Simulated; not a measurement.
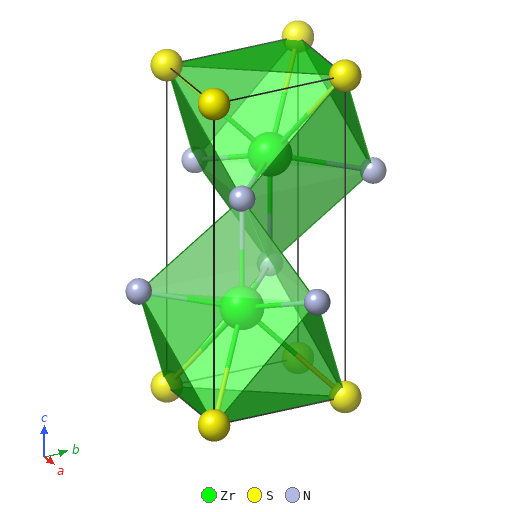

System: Zr₂SN₂, space group P-3m1 (No. 164). The picture shows the conventional cell.

The cell holds 5 atoms.

Computed with an electronic-structure code: volume and cell lengths of one structure relaxed by several density functionals; plane waves with PAW datasets, Γ-centred k mesh. All runs: no spin polarisation.

occupations Gaussian; smearing width 0.02 eV.

The space group named is that of the starting cell.

Describe the result: the volume by functional. The cases: LDA; PBE; PBE+D3(BJ).

LDA gives 13.956 Å³/atom, PBE+D3(BJ) 14.318 Å³/atom and PBE 14.694 Å³/atom.

```tsv
functional	volume (Å³/atom)	gap on the k mesh (eV)
LDA	13.956	0.511
PBE	14.694	0.600
PBE+D3(BJ)	14.318	0.608
```

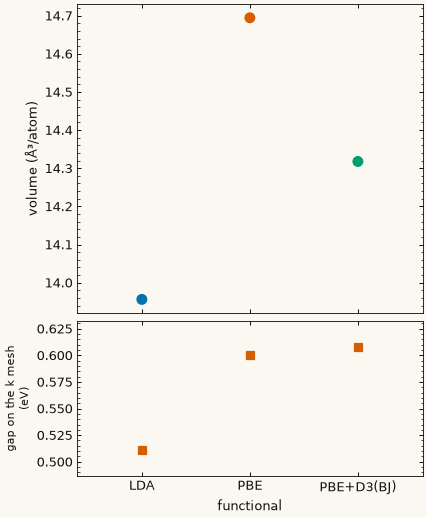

Keep in mind: a crossing between the sampled k points may be missed.

Wall-clock times with 5 atoms in the input, where recorded: PBE cell relaxation, 35 s; LDA cell relaxation, 78 s; PBE+D3(BJ) cell relaxation, 83 s. They ran on one thread (processor not recorded). The times give a sense of scale, and aren't a controlled comparison. The program was a development build.
